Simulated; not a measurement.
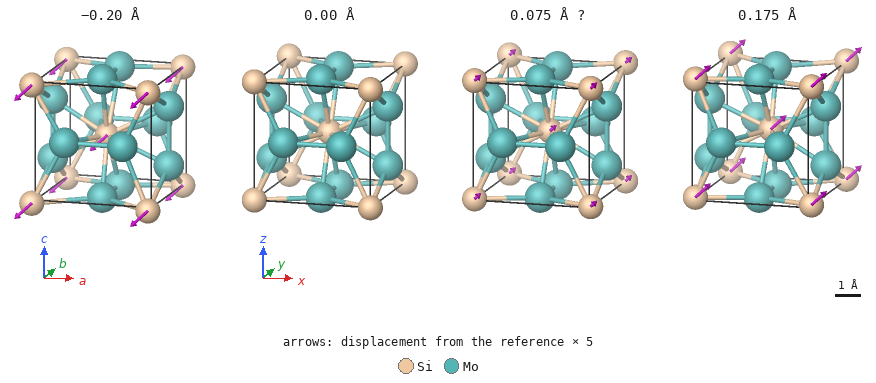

Energy scan for a crystal of SiMo3 (Pm-3n), in which the whole Si sublattice is shifted rigidly, along Cartesian [1 1 1], all else fixed. A ball-and-stick model of the cell of the calculation, seen slightly off an axis. Purple arrows: displacements from the reference.

All numbers below come from DFT PBE, scalar-relativistic, plane waves, PAW. Settings: plane-wave cutoff 420 eV; k-point mesh 8 × 8 × 8; occupations gaussian; smearing width 0.15 eV; no spin polarisation. Energies (free energies at the smearing named) are counted from the relaxed crystal.

| displacement (Å) | E − E(ref) (meV/cell) |
| --- | --- |
| −0.200 | 349 |
| −0.100 | 86 |
| 0.000 | 0 |
| 0.025 | 5 |
| 0.050 | 21 |
| 0.075 | ? |
| 0.125 | 135 |
| 0.150 | 195 |
| 0.175 | 266 |

Fill in the missing row.

Answer. A straight line between the two neighbours gives 59 meV/cell. A cubic through the four nearest rows (0.025, 0.050, 0.125, 0.150) gives, with Lagrange weights, (−0.3000)(5) + (1.0000)(21) + (0.5000)(135) + (−0.2000)(195) = 48 meV/cell. The calculation gives 48 meV/cell, so the cubic is right to the digits shown and the straight line 11 meV/cell too high, as the curve bends upwards here.

The whole profile:

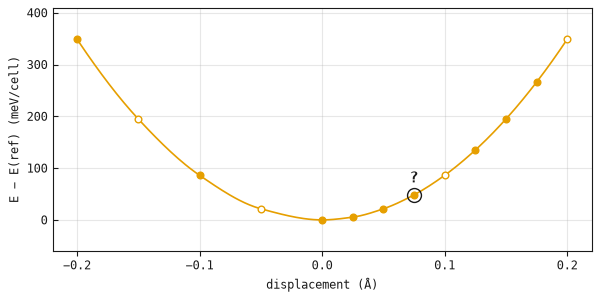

Time and hardware: 9 of the runs behind this (PBE single point; inputs of 8 atoms) took 17 to 54 s of wall time each (median 38 s), on 2 threads of AMD EPYC (Zen 3). Launch command: `dft run input.yaml --threads 2 --pin off --max-ram 5120MiB --backend cpu --events-out ev --progress --plain --runs-dir out`. The hosts were shared with other jobs. The program was a development build.
